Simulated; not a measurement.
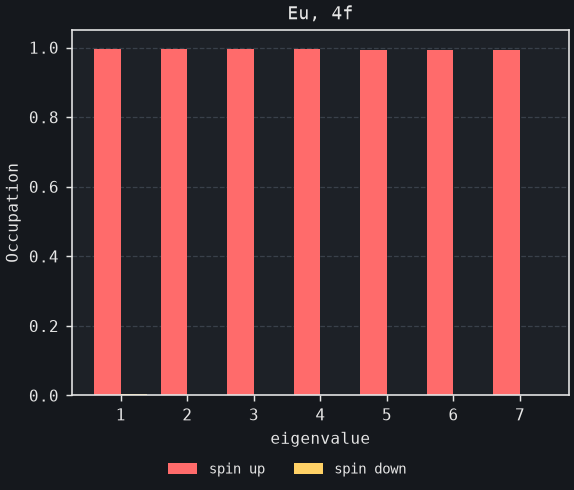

Eigenvalues of the local occupation matrix of the f shell (Löwdin-orthogonalised atomic projectors).

The material is EuGe3Pt, space group I4mm, 5 atoms in the cell, EuGe3Pt type.

Computed with an electronic-structure code: DFT PBE+U, scalar-relativistic, plane waves, PAW, Ueff = 6 eV on Eu f, spin-polarised, 6×6×6 k mesh, 420 eV cutoff, Gaussian smearing of 0.05 eV.

What configuration do these occupations show?

Counting eigenvalues over 0.6 as filled, Eu has 7 filled f states (f⁷), 7 up and 0 down; the eigenvalues sum to 7.0.

The k mesh is coarse for this system. Spin-orbit coupling is left out, which matters for Pt and Eu. Open shells can settle in several states, and this one need not be the lowest.

The PBE+U single point behind this (5 atoms in its input) took 13 s of wall time on 4 threads of Arm Neoverse V2, with a peak memory of 0.7 GiB. The host was shared, and the program was a development build.
